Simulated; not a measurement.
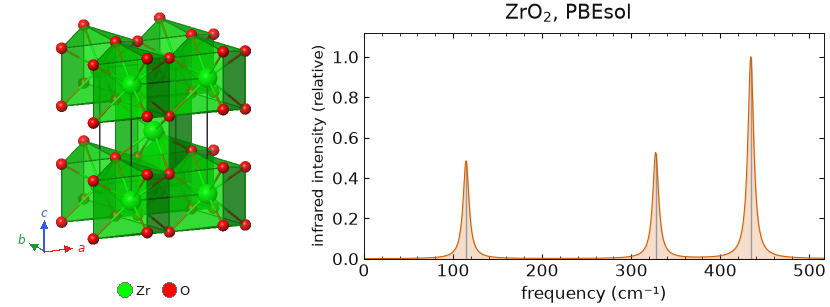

The plot gives the computed infrared spectrum of the zone-centre phonons for ZrO₂, space group P4_2/nmc (No. 137). Lines are broadened by Lorentzians of 8 cm⁻¹ full width; the spectrum is scaled to its strongest line. These are zero-field (TO) frequencies; inactive modes don't show. The conventional cell is drawn beside the plot.

Structure:
```cif
data_structure
_symmetry_space_group_name_H-M 'P 1'
_symmetry_Int_Tables_number 1
_cell_length_a 3.5845
_cell_length_b 3.5845
_cell_length_c 5.1772
_cell_angle_alpha 90.000
_cell_angle_beta 90.000
_cell_angle_gamma 90.000
_cell_volume 66.52
loop_
_atom_site_label
_atom_site_type_symbol
_atom_site_fract_x
_atom_site_fract_y
_atom_site_fract_z
_atom_site_occupancy
Zr1 Zr 0.00000 0.00000 0.00000 1
Zr2 Zr 0.50000 0.50000 0.50000 1
O1 O 0.00000 0.50000 0.29852 1
O2 O 0.00000 0.50000 0.79852 1
O3 O 0.50000 0.00000 0.70148 1
O4 O 0.50000 0.00000 0.20148 1
```

Calculation: perturbation theory at the zone centre of a relaxed insulator, optical modes (intensities summed over a level), dielectric tensors and Born charges, a negative frequency is imaginary, spin-unpolarised plane waves. Level: PBEsol.

```json
{"setting": "periodic directions", "value": "3"}
{"setting": "potentials", "value": "PAW"}
{"setting": "wave cutoff", "value": "420 eV"}
{"setting": "k mesh", "value": "6×6×4"}
```

Question: Which are the strongest infrared lines?

Answer: The strongest infrared line is at 434.2 cm⁻¹, followed by 327.5 (53 % of it) and 114.6 (49 % of it).

The computed values:

```tsv
frequency (cm⁻¹)	degeneracy	infrared ((debye/Å)²/amu)
114.6	2	44.5
132.8	2	0
280.9	1	0
304.7	1	0
327.5	1	48
434.2	2	91.5
437.8	2	0
585.5	1	0
635.3	2	0
639.6	1	0
```

Run time: the PBEsol phonon run behind this took 46 s of wall time on 4 threads of Arm Neoverse V2, with a peak memory of 0.96 GiB. The command was `dft run input.yaml --threads 4 --pin off --max-ram 6451MiB --backend cpu --events-out ev --progress --plain --runs-dir out`. The host was shared with other jobs. The program was a development build.
